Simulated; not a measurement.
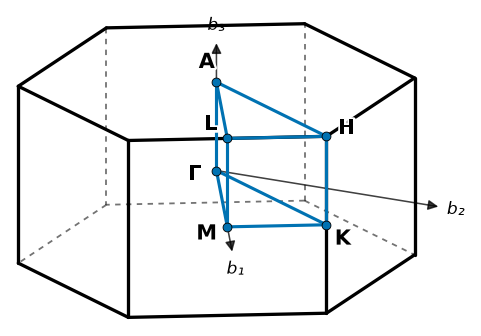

The first Brillouin zone and its special points. Crystal: Nb2C, the geometry relaxed at a target pressure of 1 GPa with DFT PBEsol, scalar-relativistic, plane waves, PAW. Symmetry computed with spglib at a tolerance of 0.002 Å; standard conventional cell.

Space group P-3m1 (No. 164); a = 3.106 Å, b = 3.106 Å, c = 4.940 Å, α = 90.00°, β = 90.00°, γ = 120.00°.

Labels and path follow the convention of Hinuma et al. (2017), as computed by seekpath; the arrows show the directions of the reciprocal primitive vectors b₁, b₂, b₃, in which coordinates are given; lengths include the factor 2π.

**List the special points with their coordinates and distances from Γ.**

| point | k₁ | k₂ | k₃ | length of k (1/Å) |
| --- | --- | --- | --- | --- |
| Γ | 0 | 0 | 0 | 0.000 |
| A | 0 | 0 | 1/2 | 0.636 |
| K | 1/3 | 1/3 | 0 | 1.349 |
| H | 1/3 | 1/3 | 1/2 | 1.491 |
| M | 1/2 | 0 | 0 | 1.168 |
| L | 1/2 | 0 | 1/2 | 1.330 |

**What is the zone's volume?**

(2π)³ over the primitive cell's volume of 41.26 Å³: 6.01 Å⁻³.

Cost: the run behind this (3 atoms in its input) needed 78 s of wall time on one thread (processor not recorded). The command was `dft run input.yaml --threads 1 --pin off --max-ram 1331MiB --backend cpu --events-out ev --progress --plain --runs-dir out`. The program was a development build.
